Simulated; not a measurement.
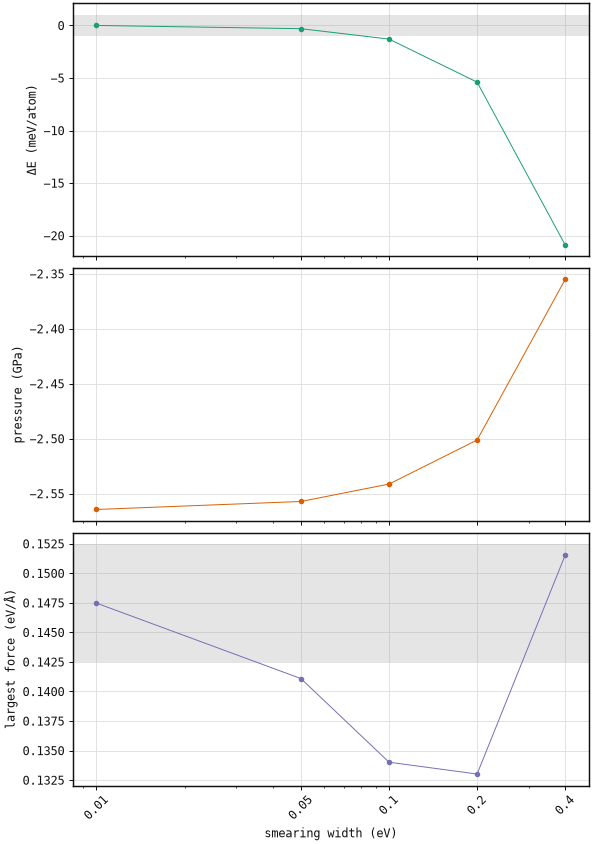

Scan of the smearing width.
GeSbTe₃ (R3m, 5 atoms in the cell); the program, DFT PBEsol, scalar-relativistic, plane waves, PAW; cutoff 420 eV, 6×6×6 k-mesh, Gaussian smearing.
ΔE is the free energy less its value at the smallest setting, 0.01 eV.
Dashed lines or grey bands mark the tolerance: 1 meV/atom and 0.005 eV/Å.
The atoms sit off their equilibrium sites.

From which setting is the free energy converged to 1 meV/atom?

The free energy is within 1 meV/atom of the smallest setting's value from 0.05 eV down. It is off by −21 meV/atom at 0.4 eV, −5.4 meV/atom at 0.2 eV and −1.3 meV/atom at 0.1 eV. The free energy falls with the width because it holds the −TS term of the fractional occupations.

And the pressure, to 0.1 GPa?

The pressure is within 0.1 GPa of the smallest setting's value from 0.2 eV down. It is −2.36 GPa at 0.4 eV and −2.56 GPa at 0.01 eV.

How does the largest force behave (tolerance 0.005 eV/Å)?

The largest force at the last setting but one, 0.05 eV, is still more than 0.005 eV/Å from the smallest setting's value, so the scan doesn't show it converged. The closer agreement at 0.4 eV is by chance. It is 0.152 eV/Å at 0.4 eV, 0.133 eV/Å at 0.2 eV, 0.134 eV/Å at 0.1 eV, 0.141 eV/Å at 0.05 eV and 0.147 eV/Å at 0.01 eV.

Run times: 5 timed runs behind this (PBEsol single point; inputs of 5 atoms) needed 27 to 39 s of wall time each (median 37 s), on one thread of Intel Xeon at 2.5 GHz (Skylake/Cascade Lake) or Intel Xeon at 2.7 GHz. Launch command: `dft run input.yaml --threads 1 --pin off --max-ram 2560MiB --backend cpu --events-out ev --progress --plain --runs-dir out`. The hosts were shared, so the times are rough. The program was a development build.
